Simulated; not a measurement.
## Two runs on Sr2N

System: Sr2N (R-3m, 3 atoms in the cell).
Method of run 1: DFT PBE, scalar-relativistic, plane waves, PAW, no spin polarisation.

The structure derives from an entry of the Crystallography Open Database. Text and figures count atoms from 1; the logs count them from 0 in places.

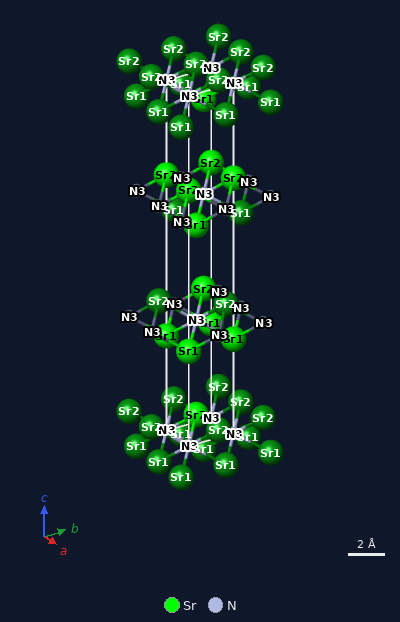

The structure (ball-and-stick view of the cell 3 times as large as that of the calculation, set on its symmetry axes, seen at an oblique angle; neighbours outside the cell are drawn fainter; atoms are numbered from 1 in the order of the input).

### Input, run 1
```yaml
crystal:
  lattice:
    - [1.9323409918, 1.1156375918, 6.8054832608]
    - [-1.9323409918, 1.1156375918, 6.8054832608]
    - [0.0, -2.2312751836, 6.8054832608]
  atoms:
    - { symbol: Sr, position: [0.270152204, 0.270152204, 0.270152204] }
    - { symbol: Sr, position: [0.729847796, 0.729847796, 0.729847796] }
    - { symbol: "N", position: [0.0, 0.0, 0.0] }
basis:
  ecutwfc: 420
kpoints:
  mp_grid: { grid: [15, 15, 15] }
hamiltonian:
  xc: pbe
scf:
  occupations: { method: gaussian, width: 0.1 }
output:
  forces: true
  stress: true
  eigenvalues: true
  populations: true
```

Command:
```bash
dft run input.yaml --threads 1 --pin off --max-ram 1331MiB --backend cpu --events-out ev --progress --plain --runs-dir out
```

Hardware: 1 thread of an x86-64 CPU, shared host.

### Output, shortened to warnings, some set-up lines, iterations and results (run 1)
```
Basis set: ecut = 420 eV, 1733 PW (Γ), FFT grids on a1−a3, a2−a3, a3, exchange–correlation on 54×54×96 points (8 copies of the dense FFT grid, shifted against one another)
Symmetry: 12 space group operations
k-points: 344 of 3375
Initial density: superposition of atomic densities (neutral atoms: chi_scale 0, normalization atom), corrected by the library's trained network
[...]
SCF iter   1: F=—  HF=-7474.009357 eV  |F-HF|=—  |Δ(HF+E_count)|=         —  Δρ=1.04e-3  dr2=7.28e-4  ethr=1.77e-3  ⟨swp⟩=8.9  Hψ=40880  notcnv=0
SCF iter   2: F=—  HF=-7474.010844 eV  |F-HF|=—  |Δ(HF+E_count)|=   1.49e-3  Δρ=7.06e-4  dr2=4.57e-4  ethr=2.91e-6  ⟨swp⟩=3.3  Hψ=15849  notcnv=0
SCF iter   3: F=—  HF=-7474.011260 eV  |F-HF|=—  |Δ(HF+E_count)|=   4.15e-4  Δρ=2.60e-4  dr2=8.56e-5  ethr=1.83e-6  ⟨swp⟩=2.6  Hψ=9335  notcnv=0
SCF iter   4: F=—  HF=-7474.011323 eV  |F-HF|=—  |Δ(HF+E_count)|=   6.38e-5  Δρ=1.15e-4  dr2=1.35e-5  ethr=3.43e-7  ⟨swp⟩=2.5  Hψ=8362  notcnv=0
SCF iter   5: F=—  HF=-7474.011329 eV  |F-HF|=—  |Δ(HF+E_count)|=   5.98e-6  Δρ=7.62e-5  dr2=6.21e-6  ethr=5.41e-8  ⟨swp⟩=2.0  Hψ=7360  notcnv=0
SCF iter   6: F=—  HF=-7474.011329 eV  |F-HF|=—  |Δ(HF+E_count)|=   7.76e-7  Δρ=3.03e-5  dr2=1.44e-6  ethr=2.48e-8  ⟨swp⟩=2.0  Hψ=7344  notcnv=0
SCF iter   7: F=—  HF=-7474.011329 eV  |F-HF|=—  |Δ(HF+E_count)|=   8.86e-8  Δρ=1.32e-5  dr2=3.61e-7  ethr=5.74e-9  ⟨swp⟩=1.6  Hψ=6550  notcnv=0
SCF iter   8: F=-7474.011328 eV  HF=-7474.011328 eV  |F-HF|=7.15e-8  |Δ(HF+E_count)|=   4.96e-8  Δρ=6.30e-6  dr2=8.30e-8  ethr=4.00e-10  ⟨swp⟩=5.0  Hψ=25142  notcnv=0
SCF 1 converged in 8 iterations: F = -7474.011328 eV  dr2 = 8.30e-8
SCF converged after 8 iterations
Free energy (F): -7474.011328 eV
Harris-Foulkes:  -7474.011328 eV  (|F-HF|=7.15e-8)
Internal energy: -7474.006575 eV  (E = F + TS)
E sigma→0 (E₀):  -7474.008952 eV
Entropy (-TS):   -0.004754 eV (-1.585 meV/atom)
Fermi energy:    7.067127 eV
--- Per-component energies (eV) ---
  E_band       = -208.270138
  E_kinetic    = 620.996596
  E_local      = -1999.987496  (includes V_loc(G=0)·N_el)
  E_nonlocal   = 450.026589
  E_hartree    = 610.795306
  E_xc         = -407.545791
  E_vxc        = -401.548585  (∫ρ·V_xc dr)
  E_paw        = -5515.820487  (= ΣΔE_a)
  E_vpaw       = -99.356771  (= ΣTr[D̂ρ^β])
  E_aug_tail   = 0.000089  (compensation charges beyond the density's cutoff)
  E_ewald      = -1232.471380
  E_smearing   = -0.004754  (= −TS)
  E_closure    = 0.000000  (closes the sum)
  Σ components = -7474.011328   (vs F -7474.011328, Δ=0.00e0)
--- Forces (eV/Å), atoms counted from 1 ---
  atom   1  Sr     0.00000000    -0.00000000    -0.77079014
  atom   2  Sr    -0.00000000     0.00000000     0.77079014
  atom   3  N     -0.00000000     0.00000000     0.00000000
  max |Σ_I F_I| component: 1.11e-16 eV/Å
--- Stress (GPa, compression-positive) ---
        0.997600       0.000000      -0.000000
        0.000000       0.997600      -0.000000
       -0.000000      -0.000000       3.714395
  P = ⅓ Tr σ = 1.9032 GPa (19.032 kbar)
--- Löwdin populations: 3 sites ---
  site symbol       q [e]
     0     Sr      8.7214
     1     Sr      8.7214
     2      N      6.7806
  spilling = 0.031065 (of n_electrons = 25.000000)
```

The input of run 2 differs as follows (lines with − go, lines with + come):
```diff
-    - [1.9323409918, 1.1156375918, 6.8054832608]
-    - [-1.9323409918, 1.1156375918, 6.8054832608]
-    - [0.0, -2.2312751836, 6.8054832608]
+    - [1.9546508358, 1.1285181862, 6.197309797]
+    - [-1.9546508358, 1.1285181862, 6.197309797]
+    - [0.0, -2.2570363725, 6.197309797]
-    - { symbol: Sr, position: [0.270152204, 0.270152204, 0.270152204] }
-    - { symbol: Sr, position: [0.729847796, 0.729847796, 0.729847796] }
+    - { symbol: Sr, position: [0.2795305101, 0.2795305101, 0.2795305101] }
+    - { symbol: Sr, position: [0.7204694899, 0.7204694899, 0.7204694899] }
-  xc: pbe
+  xc: pbesol
-  populations: true
+  write_density: true
+  write_potential: true
+  elf: true
+  volumetric_format: npy
```

How does run 2 compare with run 1?

The total energies belong to different methods, so their difference says nothing on which is more stable or more accurate. The pressure goes from 1.90 to 7.82 GPa. The largest force goes from 0.771 to 2.870 eV/Å. The volume per atom goes from 29.34 to 27.34 Å³. The functional changes from PBE to PBEsol. The number of SCF iterations is the same. The plane waves at Γ go from 1733 to 1629.

### Output, shortened to warnings, some set-up lines, iterations and results (run 2)
```
Basis set: ecut = 420 eV, 1629 PW (Γ), FFT grids on a1−a2, a2, −a2+a3, exchange–correlation on 54×90×54 points (8 copies of the dense FFT grid, shifted against one another)
Symmetry: 12 space group operations
k-points: 344 of 3375
Initial density: superposition of atomic densities (neutral atoms: chi_scale 0, normalization atom), corrected by the library's trained network
[...]
SCF iter   1: F=—  HF=-7363.746453 eV  |F-HF|=—  |Δ(HF+E_count)|=         —  Δρ=7.84e-3  dr2=8.40e-2  ethr=1.77e-3  ⟨swp⟩=10.3  Hψ=42438  notcnv=0
SCF iter   2: F=—  HF=-7363.735181 eV  |F-HF|=—  |Δ(HF+E_count)|=   1.13e-2  Δρ=2.54e-3  dr2=1.13e-2  ethr=3.36e-4  ⟨swp⟩=2.0  Hψ=10259  notcnv=0
SCF iter   3: F=—  HF=-7363.734104 eV  |F-HF|=—  |Δ(HF+E_count)|=   1.08e-3  Δρ=1.41e-3  dr2=8.12e-3  ethr=4.54e-5  ⟨swp⟩=1.8  Hψ=6472  notcnv=0
SCF iter   4: F=—  HF=-7363.731934 eV  |F-HF|=—  |Δ(HF+E_count)|=   2.17e-3  Δρ=4.96e-4  dr2=1.22e-3  ethr=3.25e-5  ⟨swp⟩=1.6  Hψ=6053  notcnv=0
SCF iter   5: F=—  HF=-7363.731507 eV  |F-HF|=—  |Δ(HF+E_count)|=   4.28e-4  Δρ=1.31e-4  dr2=3.05e-5  ethr=4.86e-6  ⟨swp⟩=2.5  Hψ=8672  notcnv=0
SCF iter   6: F=—  HF=-7363.731515 eV  |F-HF|=—  |Δ(HF+E_count)|=   8.40e-6  Δρ=3.26e-5  dr2=1.52e-6  ethr=1.22e-7  ⟨swp⟩=2.1  Hψ=7870  notcnv=0
SCF iter   7: F=—  HF=-7363.731515 eV  |F-HF|=—  |Δ(HF+E_count)|=   3.25e-7  Δρ=1.15e-5  dr2=2.09e-7  ethr=6.07e-9  ⟨swp⟩=2.6  Hψ=9159  notcnv=0
SCF iter   8: F=-7363.731515 eV  HF=-7363.731515 eV  |F-HF|=7.93e-10  |Δ(HF+E_count)|=   1.48e-8  Δρ=3.07e-6  dr2=1.16e-8  ethr=4.00e-10  ⟨swp⟩=11.9  Hψ=48172  notcnv=0
SCF 1 converged in 8 iterations: F = -7363.731515 eV  dr2 = 1.16e-8
SCF converged after 8 iterations
Free energy (F): -7363.731515 eV
Harris-Foulkes:  -7363.731515 eV  (|F-HF|=7.93e-10)
Internal energy: -7363.724725 eV  (E = F + TS)
E sigma→0 (E₀):  -7363.728120 eV
Entropy (-TS):   -0.006790 eV (-2.263 meV/atom)
Fermi energy:    7.866106 eV
--- Per-component energies (eV) ---
  E_band       = -199.907735
  E_kinetic    = 627.585442
  E_local      = -2074.862667  (includes V_loc(G=0)·N_el)
  E_nonlocal   = 453.579634
  E_hartree    = 649.150810
  E_xc         = -405.611965
  E_vxc        = -402.758496  (∫ρ·V_xc dr)
  E_paw        = -5411.083200  (= ΣΔE_a)
  E_vpaw       = -101.753108  (= ΣTr[D̂ρ^β])
  E_aug_tail   = 0.000087  (compensation charges beyond the density's cutoff)
  E_ewald      = -1202.779661
  E_core_change = 0.296794  (= ΣΔE_core)
  E_smearing   = -0.006790  (= −TS)
  E_closure    = 0.000000  (closes the sum)
  Σ components = -7363.731515   (vs F -7363.731515, Δ=0.00e0)
--- Forces (eV/Å), atoms counted from 1 ---
  atom   1  Sr    -0.00000000     0.00000000    -2.87039744
  atom   2  Sr    -0.00000000    -0.00000000     2.87039744
  atom   3  N      0.00000000     0.00000000     0.00000000
  max |Σ_I F_I| component: 2.78e-17 eV/Å
--- Stress (GPa, compression-positive) ---
        6.325625       0.000000       0.000000
        0.000000       6.325625      -0.000000
        0.000000      -0.000000      10.815449
  P = ⅓ Tr σ = 7.8222 GPa (78.222 kbar)
```

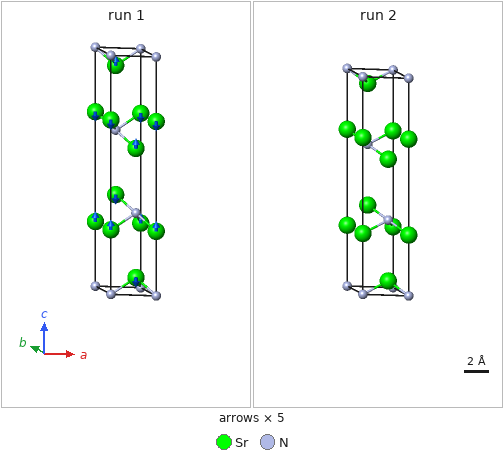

The two input geometries at one scale (ball-and-stick view of the cell 3 times as large as that of the calculation, set on its symmetry axes, seen slightly off an axis). The blue arrows on the first give the shifts of the atoms relative to the cell, with their mean removed, magnified 5 times. The largest moves relative to the cell, 0.17 Å, are those of Sr atoms. N stays in place. (The mean shift of all atoms is removed.) The drawn cell changes as follows: a = b 3.865 → 3.909 Å (+1.2 %), c 20.416 → 18.592 Å (−8.9 %); the volume changes by −6.8 %. Among the contacts that change: N–Sr 2.577 → 2.469 Å.

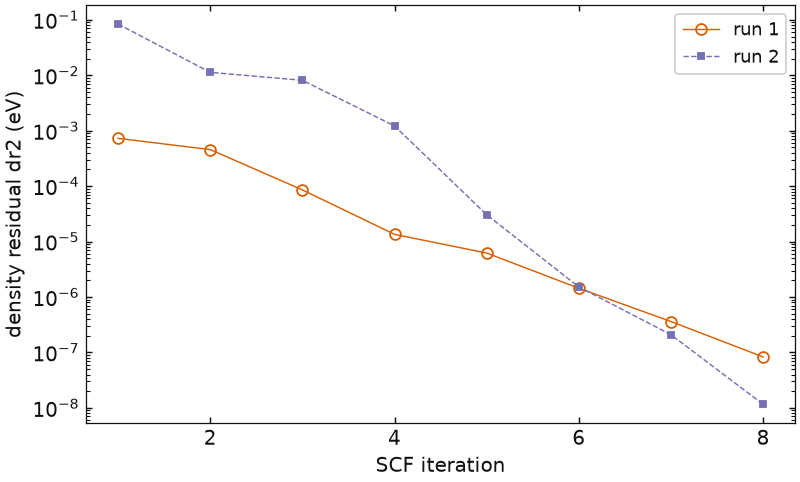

Convergence of the two runs: density residual dr2 against the SCF iteration. Run 1 takes 8 iterations in all, and run 2 takes 8.

### The two runs side by side

| quantity | run 1 | run 2 |
| --- | --- | --- |
| outcome | converged | converged |
| free energy per atom (eV) | −2491.3371 | −2454.5772 |
| energy per atom, smearing taken to zero (eV) | −2491.3363 | −2454.5760 |
| gap on the mesh (eV) | 0.00 | 0.00 |
| pressure (GPa) | 1.90 | 7.82 |
| volume per atom (Å³) | 29.34 | 27.34 |
| largest force (eV/Å) | 0.771 | 2.870 |
| SCF iterations | 8 | 8 |
| irreducible k-points | 344 | 344 |
| plane waves at Γ | 1733 | 1629 |
| wall time (shared host) | 59 s | 66 s |

For both runs: The cell holds an odd number of electrons but the run has no spin polarisation. For run 2: The cell is under a pressure of 7.8 GPa at this level, so it is not at its volume of zero pressure.
